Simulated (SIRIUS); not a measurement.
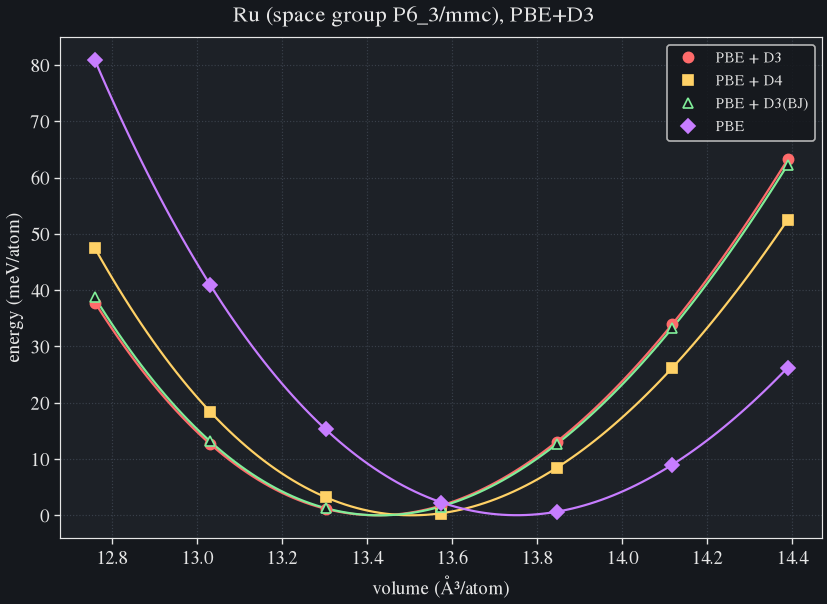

The figure shows the energy against volume, with one curve for each functional, for Ru (space group P6_3/mmc).

How it was computed, with SIRIUS 7.12.0: all-electron LAPW DFT, no spin polarisation; energies at scaled volumes of the given cell, shape and fractions fixed, counted from the fit's minimum, third-order Birch-Murnaghan fit. All runs: no spin polarisation.

- k mesh: 11×11×6
- occupations: Fermi–Dirac
- smearing width: 0.05 eV
- potentials: all electron FP LAPW

Give the values behind the plot as a table.

PBE + D3:
```tsv
volume (Å³/atom)	energy (meV/atom)
12.76	37.73
13.03	12.61
13.30	1.16
13.57	1.71
13.85	13.09
14.12	34.00
14.39	63.22
```

PBE + D4:
```tsv
volume (Å³/atom)	energy (meV/atom)
12.76	47.48
13.03	18.39
13.30	3.26
13.57	0.32
13.85	8.40
14.12	26.19
14.39	52.41
```

PBE + D3(BJ):
```tsv
volume (Å³/atom)	energy (meV/atom)
12.76	38.71
13.03	13.14
13.30	1.32
13.57	1.54
13.85	12.62
14.12	33.25
14.39	62.19
```

PBE:
```tsv
volume (Å³/atom)	energy (meV/atom)
12.76	80.89
13.03	40.91
13.30	15.29
13.57	2.25
13.85	0.60
14.12	8.98
14.39	26.14
```

Caveats: shape and atomic fractions are frozen while scaling, which makes layered, chain and framework solids too stiff.

Wall times with 2 atoms in the input: PBE equation of state, 3.7 min; PBE+D3 equation of state, 3.8 min; PBE+D3(BJ) equation of state, 3.8 min; PBE+D4 equation of state, 3.9 min. They ran on one thread of Intel Xeon 6975P-C (Granite Rapids). Each time covers all that its run computed. The hosts were shared with other jobs, which can slow a run.
